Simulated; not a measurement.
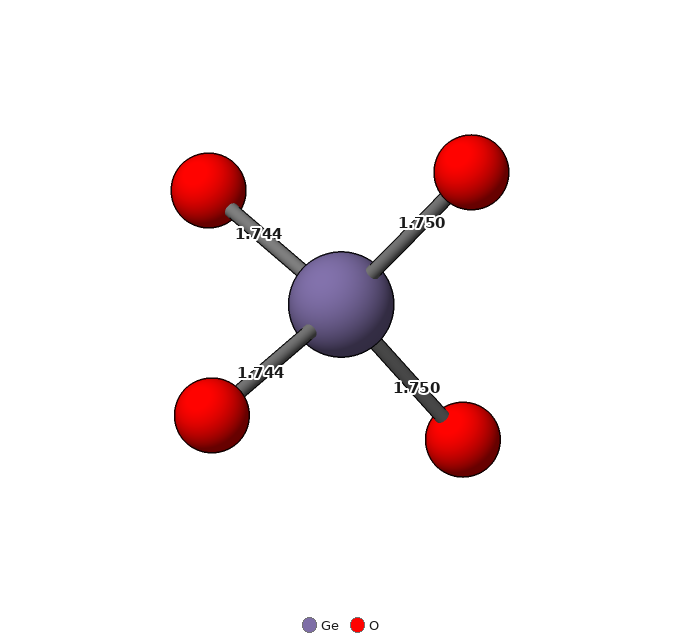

The surroundings of site Ge1 (at 0.455, 0.000, 0.333) in GeO$_{2}$ in space group P3_121, with bond lengths in Å.

The cell is taken from coordinates from a relaxation at fixed volume with the program, DFT r2SCAN, scalar-relativistic, plane waves, PAW.

```yaml
crystal:
  lattice:
    - [5.04964, 0.00000, 0.00000]
    - [-2.52482, 4.37312, 0.00000]
    - [0.00000, 0.00000, 5.70311]
  atoms:
    - { symbol: Ge, position: [0.45487, 0.00000, 0.33333] }
    - { symbol: Ge, position: [0.00000, 0.45487, 0.66667] }
    - { symbol: Ge, position: [0.54513, 0.54513, 0.00000] }
    - { symbol: O, position: [0.39964, 0.29803, 0.24047] }
    - { symbol: O, position: [0.70197, 0.10160, 0.57380] }
    - { symbol: O, position: [0.89840, 0.60036, 0.90714] }
    - { symbol: O, position: [0.29803, 0.39964, 0.75953] }
    - { symbol: O, position: [0.10160, 0.70197, 0.42620] }
    - { symbol: O, position: [0.60036, 0.89840, 0.09286] }
```

Bond valence s = exp((R0 − d)/b), R0 fitted to published crystal structures with b = 0.37 Å; R0 in Å: Ge4+–O 1.738.

Question: Calculate the bond-valence sum of Ge1 from the bonds drawn.

Answer: 2 × 0.984 + 2 × 0.968 = 3.90 v.u., against a formal valence of 4: a close match.

Question: And over the whole structure?

Answer:
| site | x, y, z | formal valence | bond-valence sum | difference |
| --- | --- | --- | --- | --- |
| Ge1 | 0.455, 0.000, 0.333 | +4 | 3.97 | -0.03 |
| O1 | 0.400, 0.298, 0.240 | −2 | 1.98 | -0.02 |

These sums include all anions within 5 Å. The global instability index (root mean square of the differences over all atoms) is 0.02 v.u.: little strain.

Run time: the r2SCAN fixed-volume relaxation behind this (9 atoms in its input) needed 65 s on 2 threads of Arm Neoverse V2, with a peak memory of 0.68 GiB. The command was `dft run input.yaml --threads 2 --pin off --max-ram 6144MiB --backend cpu --events-out ev --progress --plain --runs-dir out`. The host was shared, so the time is rough. The program was a development build.
